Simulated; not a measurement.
Al15Co (cell with a defect)

```
Co Al
1.0
    -4.04162   -4.04162    4.04162
     4.04162    4.04162    4.04162
    -4.04162    4.04162   -4.04162
Co Al
1 15
Cartesian
  0.0000 0.0000 0.0000
  -4.0416 2.0611 -2.0611
  -2.0611 4.0416 -2.0611
  -4.0416 0.0000 0.0000
  -1.9806 1.9806 0.0000
  0.0000 4.0416 0.0000
  -4.0416 -2.0611 2.0611
  -1.9806 0.0000 1.9806
  0.0000 1.9806 1.9806
  2.0611 4.0416 2.0611
  -2.0611 -2.0611 4.0416
  0.0000 0.0000 4.0416
  2.0611 2.0611 4.0416
  -4.0417 2.0610 2.0610
  -2.0610 4.0417 2.0610
  -2.0610 2.0610 4.0417
```

Spin-polarised.

Level of theory: DFT PBE, scalar-relativistic, plane waves, PAW.

The density is the valence pseudo-density of a PAW calculation; it isn't the true density close to the nuclei.

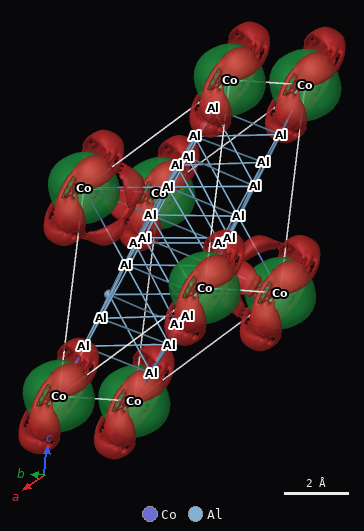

Figure 1. Isosurfaces of the magnetisation density (up minus down) at +0.004 (green) and −0.004 e/Å³ (red), seen at an oblique angle. Sticks mark near contacts.

**Describe the spin distribution.**

The largest spin moments sit on Co: +0.6 μB in one cell of 16 atoms: a single local moment. The cell of the calculation (16 atoms) carries 0.5 μB of net spin moment.

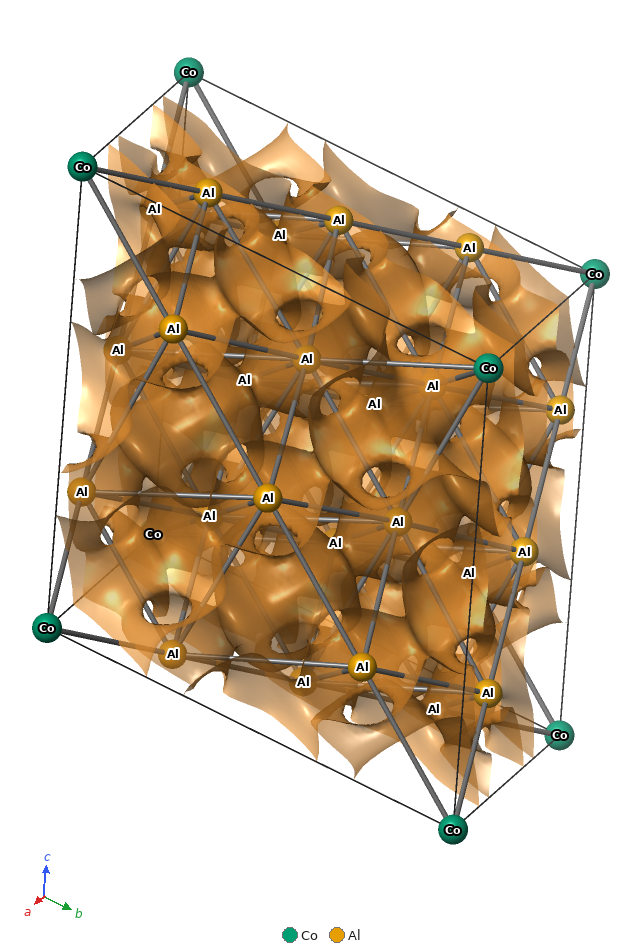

Figure 2. Isosurface of the electron localisation function at 0.55 (orange), seen slightly off an axis. Core shells and regions of very low density are left out. Sticks mark near contacts.

**What do the ELF domains correspond to?**

The surface consists of one network that runs through the whole crystal, counted in one cell of 16 atoms. Any copies at cell faces, edges or corners count once. Profiles from the grid: Al–Al (2.80 Å): the ELF peaks at about 0.65 between the atoms. Al–Co (2.80 Å): the ELF is about 0.45 at the midpoint.

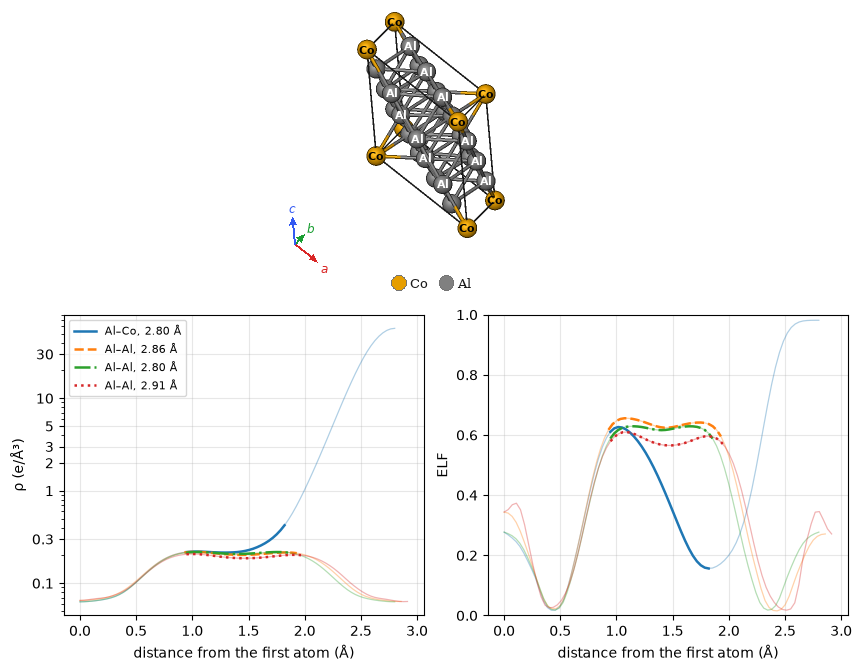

Figure 3. Valence charge density (pseudo) and ELF along straight lines between neighbouring atoms. Thin, pale parts lie inside the atomic spheres. The structure is drawn too.

**Compare the contacts.**

Al–Co (2.80 Å): ρ is about 0.22 e/Å³ halfway; the ELF is about 0.45 at the midpoint.
Al–Al (2.86 Å): ρ at the midpoint is about 0.2 e/Å³; the ELF peaks at about 0.65 between the atoms.
Al–Al (2.80 Å): ρ is about 0.21 e/Å³ halfway; the ELF peaks at about 0.65 between the atoms.
Al–Al (2.91 Å): the density is about 0.19 e/Å³ at the midpoint; the ELF peaks at about 0.60 between the atoms.

**Does the calculation give a band gap?**

It is metallic or semimetallic at this level of theory: no gap opens.

Cost: the PBE relaxation behind this (16 atoms in its input) needed 19 s of wall time on 4 threads of Arm Neoverse V2, with a peak memory of 0.81 GiB. Command: `dft run input.yaml --threads 4 --pin off --max-ram 8192MiB --backend cpu --events-out ev --progress --plain --runs-dir out`. The host was shared, so the time is rough. The program was a development build.
